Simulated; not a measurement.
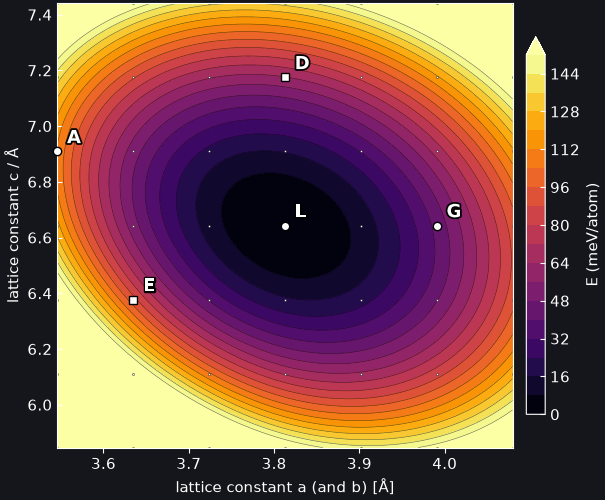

BaO (P6_3/mmc, No. 194; 4 atoms in the cell). The energy is mapped over the lattice constants a and c of the conventional cell. Coordinates scanned: (1) lattice constant a (and b); (2) lattice constant c. Nothing is relaxed (symmetry fixes all fractional coordinates). The grid has 7 × 7 points. Points are written as (first, second). All energies are given in meV/atom relative to the lowest grid point. Method: DFT PBE, scalar-relativistic, plane waves, PAW. Settings: cutoff 520 eV, k-mesh 9×9×4 in the order of the run's cell vectors, gaussian smearing 0.05 eV, no spin polarisation.

Drawn: filled contours, dots at the grid points, one colour for all values above the top of the scale, lettered points. Between grid points the surface is interpolated.

What kind of point is each of D, E, G, L: minimum, saddle, maximum or slope?

D: on a slope; E: on a slope; G: on a slope; L: minimum. (In these two coordinates alone; a stationary point may lie a little off the grid point.)

Rank the lettered points by energy, lowest first.

L (0 meV/atom), G (43 meV/atom), D (64 meV/atom), E (91 meV/atom), A (111 meV/atom).

Cost: a run of the calculation behind this (4 atoms in its input) took 4.6 min of wall time on one thread of Arm Neoverse V1. Command: `dft run input.yaml --threads 1 --pin off --max-ram 2048MiB --backend cpu --events-out ev --progress --plain --runs-dir out`. The host was shared, and the program was a development build.
